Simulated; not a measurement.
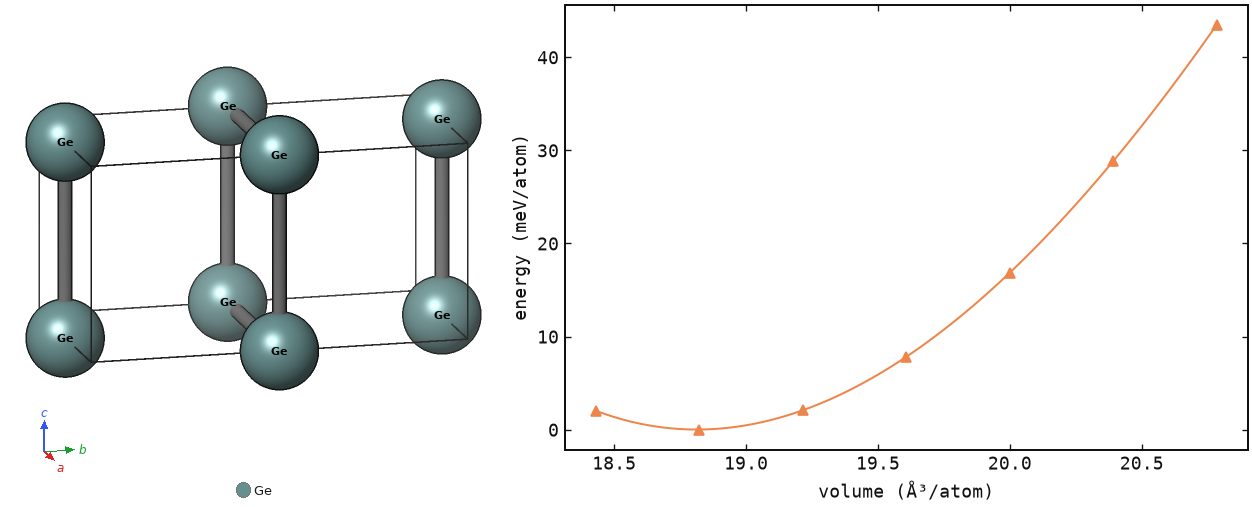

The picture above shows the energy against volume for Ge, space group Cmmm (No. 65). The conventional cell is drawn beside the plot.

Structure:
```
Ge
1.0
     1.39715   -2.60052    0.00000
     1.39715    2.60052    0.00000
     0.00000    0.00000    2.69823
Ge
1
Direct
  0.50000 0.50000 0.00000
```

Calculation: plane-wave DFT, no spin polarisation; energies at scaled volumes of the given cell, shape and fractions fixed, counted from the fit's minimum, third-order Birch-Murnaghan fit. Level: HSE06.

k mesh 6×6×6; occupations Fermi–Dirac; smearing width 0.05 eV; potentials built-in PAW; wave cutoff 420 eV; density cutoff 1680 eV.

This calculation gives: equilibrium volume 18.81 Å³/atom and bulk modulus 80.2 GPa.

Now the level changes from HSE06 to PBE0. What happens?

The equilibrium volume hardly changes (18.81 and 18.77 Å³/atom) and the bulk modulus rises from 80.2 to 84.0 GPa (+4.7 %).

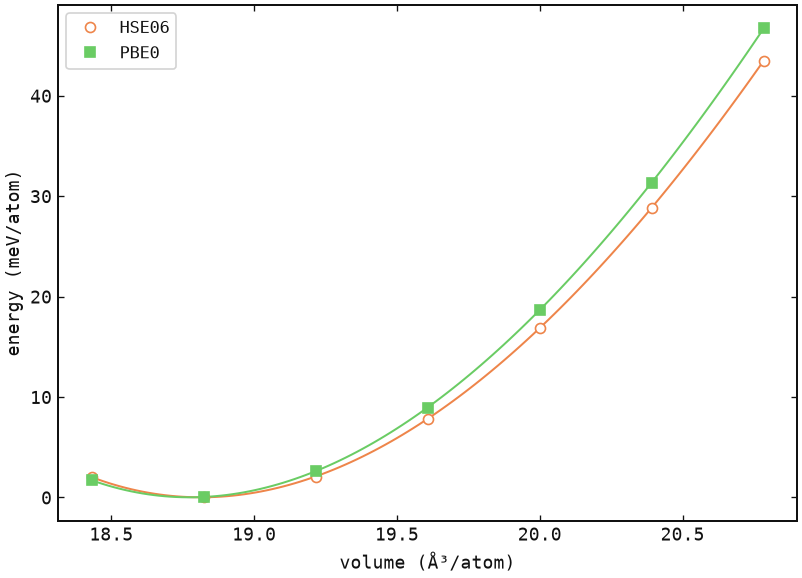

The two results together.

For both, limits of the calculation: coarse k mesh; shape and atomic fractions are frozen while scaling, which makes layered, chain and framework solids too stiff.

V0 and the bulk modulus come from third-order Birch–Murnaghan fits.

Timing: 16 timed runs behind this took 12 s to 8 min of wall time each (median 57 s), on 2 threads of AMD EPYC 7R13 (Zen 3) or Intel Xeon at 2.5 GHz (Skylake/Cascade Lake), plus one NVIDIA H100 GPU for 7 of the runs. The hosts were shared, so the times are rough. The program was a development build.
